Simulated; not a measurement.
```
CELL_PARAMETERS angstrom
0.00000 4.19800 0.00000
0.00000 0.00000 4.19800
4.19800 0.00000 0.00000
ATOMIC_POSITIONS crystal
Tl 0.00000 0.00000 0.00000
I 0.50000 0.50000 0.39281
```

Space group P4mm; changed on purpose from its base cell (atom 2 (I) moved by (-0.450, +0.000) A along x and y).

Method: DFT PBE+D3(BJ), scalar-relativistic, plane waves, PAW.

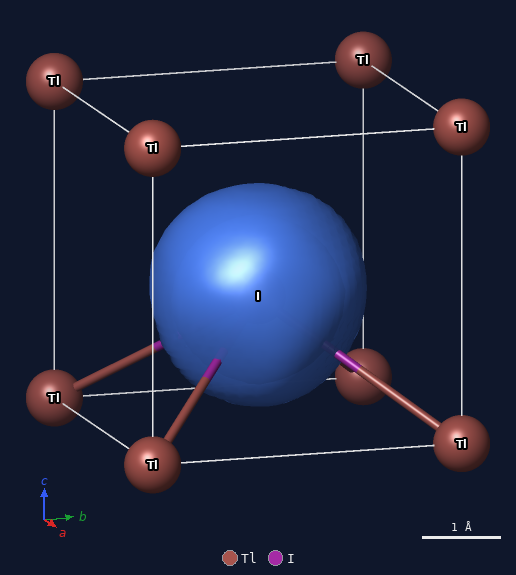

TlI. Isosurface of the ELF at 0.7 (blue), seen at an oblique angle. Only the valence region is drawn (cores and ρ < 0.01 e/Å³ removed). Sticks mark near contacts.

In a PAW calculation such maps are meaningful between the atoms, not at the nuclei.

Question: What do the ELF domains correspond to?

Answer: At this value the surface marks out one region wrapped around I (its valence shell), counted in one cell of 2 atoms. Any copies at cell faces, edges or corners count once. Profiles from the grid: Tl–I (3.40 Å): the ELF is about 0.20 at the midpoint.

Question: Does the calculation give a band gap?

Answer: It is gapped, with a Kohn–Sham gap of 1.7 eV on the k-point mesh, an upper bound to the gap of this method.

The PBE+D3(BJ) single point behind this (2 atoms in its input) took 17 s on one thread (processor not recorded). Launch command: `dft run input.yaml --threads 1 --pin off --max-ram 1228MiB --backend cpu --events-out ev --progress --plain --runs-dir out`. The program was a development build.
